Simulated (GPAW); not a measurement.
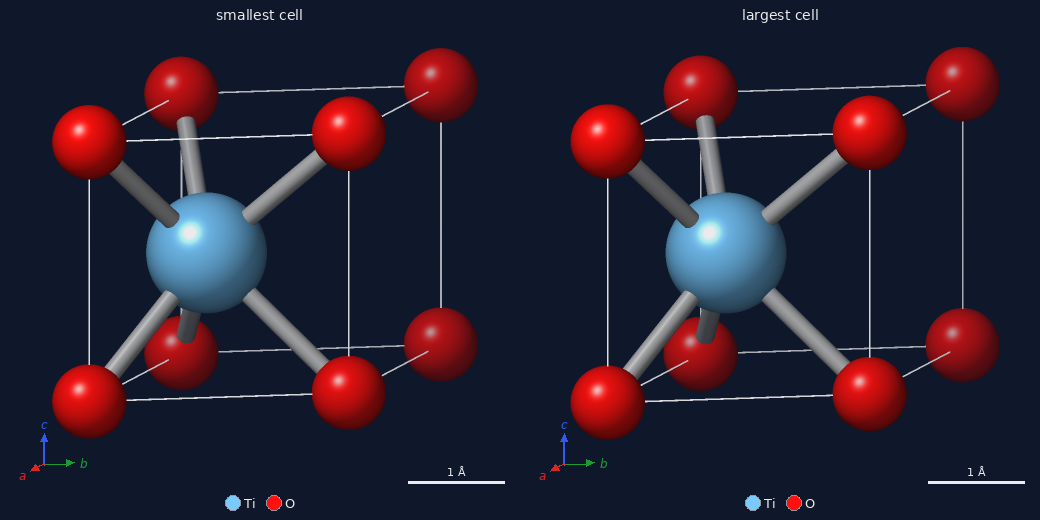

TiO, tungsten carbide (WC) type, space group P-6m2 (No. 187), relaxed (cell and atoms, zero pressure) with five choices of dispersion term on top of PBEsol; the smallest and the largest of the relaxed conventional cells are drawn to one scale (sticks follow a distance rule). The start was a structure as deposited in the Crystallography Open Database.

Alike in all runs: GPAW 26.7.0; functional PBEsol; potentials PAW data sets generated in the run's folder for this functional; cutoff 800 eV; k mesh 9 × 9 × 7 on the run's cell of 2 atoms; occupations fermi-dirac, width 0.05 eV; no spin polarisation; no spin-orbit coupling. All runs are metallic.

| level | volume (Å³/atom) | a (Å) | c (Å) |
| --- | --- | --- | --- |
| D4 | 9.37 | 2.784 | 2.791 |
| D3 | ? | ? | ? |
| D3(BJ)-ATM | 9.27 | 2.773 | 2.785 |
| D3(BJ) | 9.22 | 2.767 | 2.780 |
| none | 9.47 | 2.793 | 2.801 |

### What does D3 give?

Volume 9.34 Å³/atom; a 2.777 Å; c 2.798 Å. That is between D3(BJ)-ATM and D4 in volume.

### Order the levels by the relaxed volume, smallest first.

D3(BJ) (9.22 Å³/atom), D3(BJ)-ATM (9.27 Å³/atom), D3 (9.34 Å³/atom), D4 (9.37 Å³/atom), none (9.47 Å³/atom). Rows within a few tenths of a per cent can't be told apart.

Caveat: later steps reuse the first step's grids; the relaxed volumes lie -28 to -27 % from the starting cell; pairwise dispersion terms can overbind metals strongly.

Cost: 5 timed runs behind this (inputs of 2 atoms) took 78 s to 2.5 min of wall time each (median 87 s), on one thread of Arm Neoverse V2. Among them: PBEsol+D3 cell relaxation, 78 s; PBEsol+D3(BJ) cell relaxation, 82 s; PBEsol cell relaxation, 87 s; PBEsol+D4 cell relaxation, 2.5 min. The times give a sense of scale, and aren't a controlled comparison. The hosts were shared with other jobs.
